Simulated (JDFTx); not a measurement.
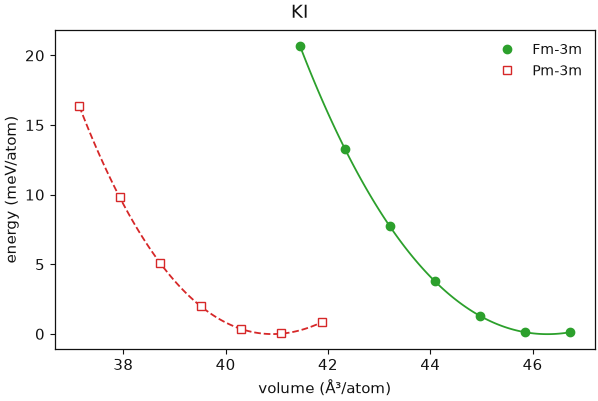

Plotted: energy against volume, with one curve for each structure, for KI. Each energy curve has its own zero, so the curves don't rank the structures.

Calculation (JDFTx 1.7.0 (patched build)): plane-wave DFT, no spin polarisation; energies at scaled volumes of the given cell, shape and fractions fixed, counted from the fit's minimum, third-order Birch-Murnaghan fit. Level: PBE.

| setting | value |
| --- | --- |
| occupations | Fermi–Dirac |
| smearing width | 0.05 eV |
| potentials | PseudoDojo SR PBE 0.5 standard |
| wave cutoff | 1007 eV |
| density cutoff | 8055 eV |

Settings that differ: Fm-3m: k mesh 7×7×7; Pm-3m: k mesh 6×6×6.

Give the values behind the plot as a table.

Fm-3m:
```
volume (Å³/atom)  energy (meV/atom)
           41.45              20.71
           42.33              13.30
           43.21               7.72
           44.09               3.78
           44.97               1.31
           45.85               0.14
           46.74               0.14
```

Pm-3m:
```
volume (Å³/atom)  energy (meV/atom)
           37.14              16.33
           37.93               9.80
           38.72               5.09
           39.51               2.00
           40.30               0.37
           41.09               0.03
           41.88               0.85
```
